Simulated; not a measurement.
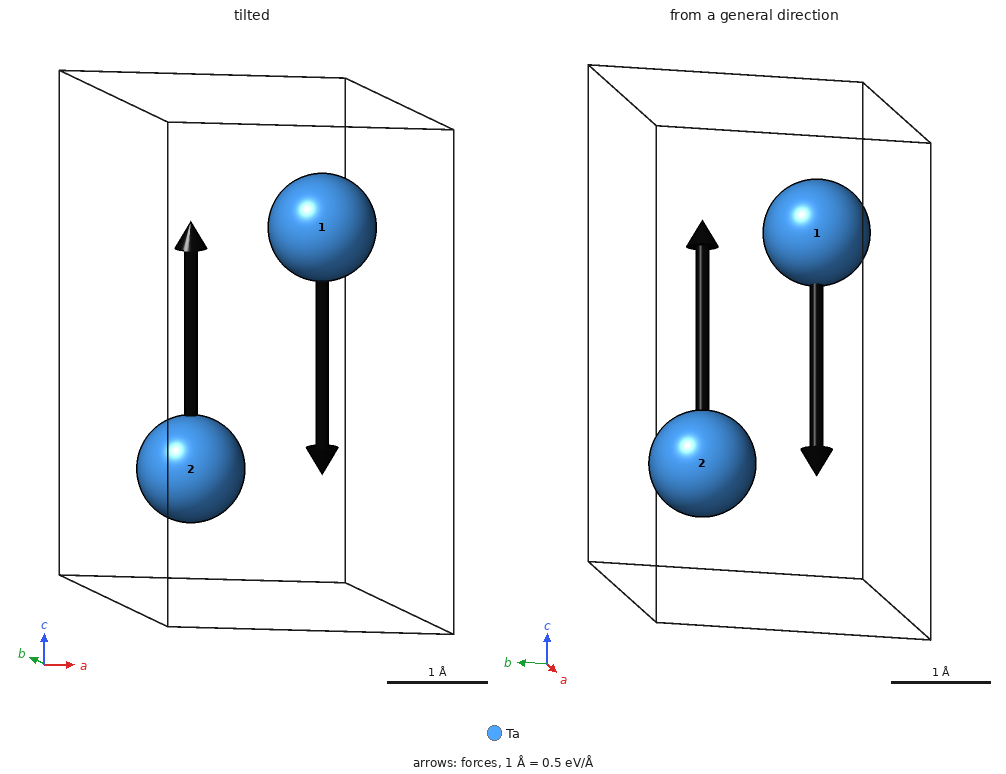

Spheres-only drawing of the structure, looking slightly off an axis and from a general direction. One simulation cell is framed, with atoms on its boundary repeated. The arrows are the computed forces on the atoms.

System: Ta. Electronic-structure method: DFT PBE, scalar-relativistic, plane waves, PAW. Parameters: wavefunction cutoff 420 eV, a 15×15×8 k-point mesh, Gaussian smearing of 0.1 eV, no spin polarisation.

### Is the structure at rest?

No. The atoms still feel forces of up to about 1 eV/Å, far above a usual threshold of 0.01 to 0.03 eV/Å.

### Where is the maximum force, and how large is it?

Ta1 and Ta2, about 1 eV/Å.

Origin of the cell: a structure listed in the Materials Project. The cell was then strained or its atoms displaced on purpose. It was run through an electronic-structure code as a DFT input.

The PBE single point behind this (2 atoms in its input) took 6.2 s on one thread (processor not recorded). The program was a development build.
